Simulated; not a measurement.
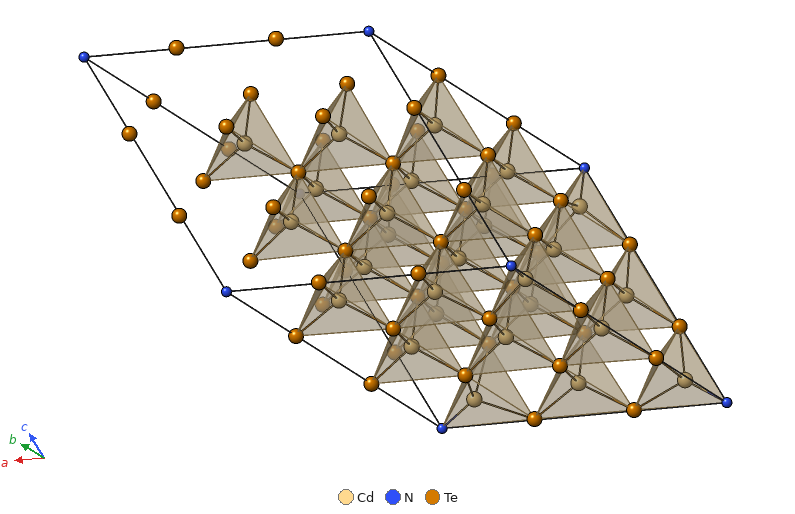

Polyhedral drawing of the structure, looking from a general direction. The parallelepiped is the simulation cell.

The composition is Cd27Te26N.

Describe the environment of the Te atoms.

Answer. Four Cd in a distorted tetrahedral arrangement.

Describe the bonded network.

Answer. The bonds build a three-dimensional framework.

The initial geometry was a structure listed in the Materials Project, repeated into a supercell with a point defect put in. The atoms were relaxed in a fixed cell with DFT PBE, scalar-relativistic, plane waves, PAW.

The PBE relaxation behind this took 6.5 min of wall time on 8 threads of Intel Xeon Platinum 8259CL (Skylake/Cascade Lake). Shared host; development build.
